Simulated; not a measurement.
This input was run:

```
crystal:
  lattice:
    - [3.08525, -1.80265, 0.0]
    - [3.08525, 1.80265, 0.0]
    - [-1.04333, 0.0, 11.42446]
  atoms:
    - { symbol: Cr, position: [0.0, 0.0, 0.0], spin: 3.0 }
    - { symbol: Se, position: [0.3142, 0.3142, 0.876] }
    - { symbol: Se, position: [0.6858, 0.6858, 0.124] }
magnetization:
  spin_polarized: true
kpoints:
  mp_grid: { grid: [12, 12, 4] }
  band_path:
    path:
      - [0.0, 0.0, 0.0]
      - [-0.3360575856, 0.3360575856, 0.0]
      - [-0.6639424144, -0.3360575856, 0.0]
      - [-0.5, -0.5, 0.0]
      - [0.0, 0.0, 0.0]
      - [-0.5, -0.5, 0.5]
      - [-0.6681521304, -0.3318478696, 0.5]
      - [-0.3318478696, 0.3318478696, 0.5]
      - [0.0, 0.0, 0.5]
    npoints: 8
scf:
  occupations: { method: fermi_dirac, width: 0.08 }
hamiltonian:
  xc: pbe
  pseudopotentials: { kind: all_electron, lapw: { basis_error: 0.001 } }
output:
  forces: true
  stress: true
  eigenvalues: true
  populations: true
  dos: { projected: true, de: 0.2, e_range: [-14, 8] }
```

Predict the main features of the band structure and density of states. The path is Γ–C–C2–Y2–Γ–M2–D–D2–A.

A metal: 2 spin-up and 2 spin-down bands cross the Fermi level along this path. Bands cross the Fermi level on Γ–C, Y2–Γ, Γ–M2 and D2–A, and not on C–C2, C2–Y2, M2–D and D–D2. At C2 the nearest levels lie 0.18 eV below and 1.82 eV above the Fermi level. The density of states at the Fermi level isn't well fixed here: it changes fast, and within 0.3 eV it runs from 1.4 to 3.2 per eV and cell.

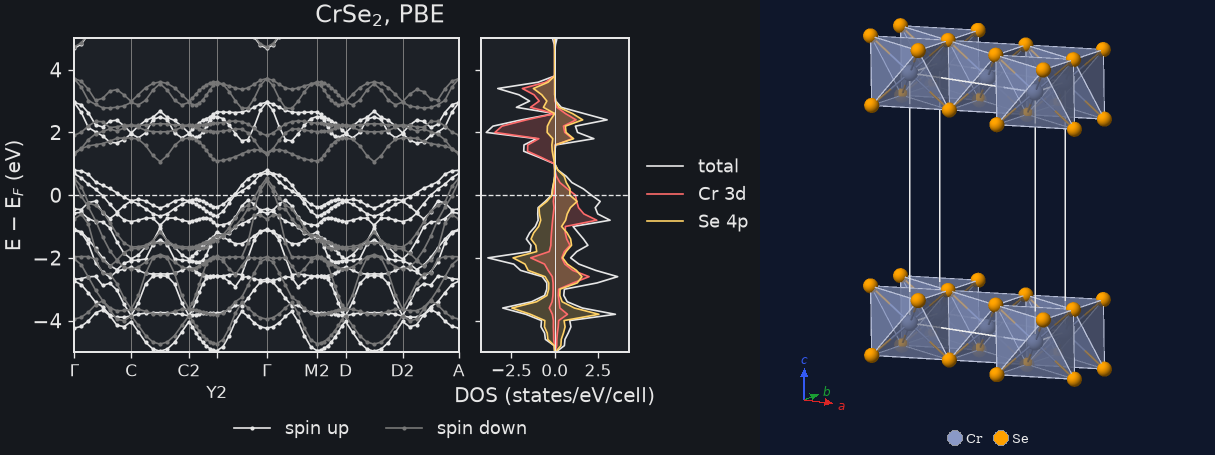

Band structure and density of states, beside the structure. Energies are counted from the Fermi level. The path runs straight from each named point to the next. The partial curves are projected on atomic shells. Spin-down states are drawn negative.

The picture comes from a calculation with the program.

Cost: the run behind this (3 atoms in its input) took 9.7 min of wall time on one thread (processor not recorded). The program was a development build.
